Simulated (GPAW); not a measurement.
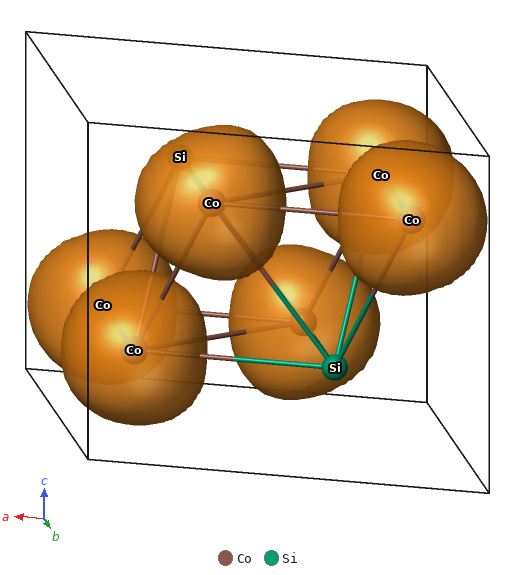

Figure. Co3Si. Isosurface of the spin density at +0.04 e/Å³ (orange), seen at an oblique angle. Sticks mark near contacts.

Space group P6₃/mmc; a cell that goes back to a database of computed crystals (as listed there, or changed since), not necessarily the ambient phase; computed pressure about −7 GPa in this cell; spin-polarised.

The calculation used Kohn-Sham DFT of a periodic cell, PBEsol, PAW data sets made by gpaw-setup for the functional in GPAW.

```
Co Si
1.0
     4.97647    0.00000    0.00000
    -2.48824    4.30975    0.00000
     0.00000    0.00000    3.97279
Co Si
6 2
Direct
  0.83253 0.16747 0.25000
  0.33494 0.16747 0.25000
  0.83253 0.66506 0.25000
  0.16747 0.83253 0.75000
  0.66506 0.83253 0.75000
  0.16747 0.33494 0.75000
  0.33333 0.66667 0.25000
  0.66667 0.33333 0.75000
```

**Where is the spin, and how is it ordered?**

The largest spin moments sit on Co: +1.0 μB (×6) in one cell of 8 atoms, with smaller moments on other sites: Si (up to −0.06 μB): parallel main moments (a ferromagnetic arrangement) in this solution. The cell of the calculation (8 atoms) carries 5.5 μB of net spin moment.

The PBEsol single point behind this (8 atoms in its input) took 6.3 min (wall time) on one thread of Arm Neoverse V2. The host was shared, so the time is rough.
